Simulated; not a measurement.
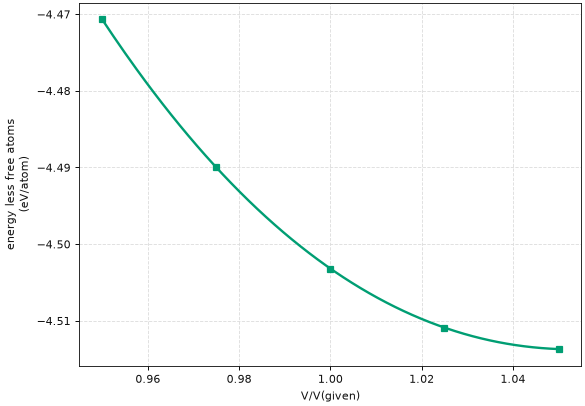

Plotted: energy less free atoms against V/V(given) for Sc, space group Fm-3m (No. 225).

Starting cell:
```
Sc
1.0
     0.00000    2.27050    2.27050
     2.27050    0.00000    2.27050
     2.27050    2.27050    0.00000
Sc
1
Direct
  0.00000 0.00000 0.00000
```

How it was computed, with an electronic-structure code: periodic Kohn-Sham DFT of a crystal at fixed atoms, scaled to the stated factor times the given cell; pressure positive in compression, energy less spherical unpolarised free atoms. Level: PBE.

| setting | value |
| --- | --- |
| method | all-electron LAPW |
| relativity | scalar |
| k mesh | 15×15×15 |
| occupations | Fermi–Dirac |
| smearing width | 0.03 eV |
| basis error target | 1 (meV/atom) |
| nucleus | Gaussian |

V(given) is 23.41 Å³/atom.

From this curve and the settings, what does the calculation give for the pressure at the same points?

The pressure falls from 6.171 GPa at V/V(given) 0.950 to 0.132 GPa at 1.050.

```
V/V(given)  pressure (GPa)
     0.950           6.171
     0.975           4.413
     1.000           2.836
     1.025           1.416
     1.050           0.132
```

Note: the volumes run don't bracket the minimum of the energy, so any equilibrium value is extrapolated.

Cost: 5 timed runs behind this needed 5.7 to 20 s of wall time each (median 6.2 s), on one thread (processor not recorded). The program was a development build.
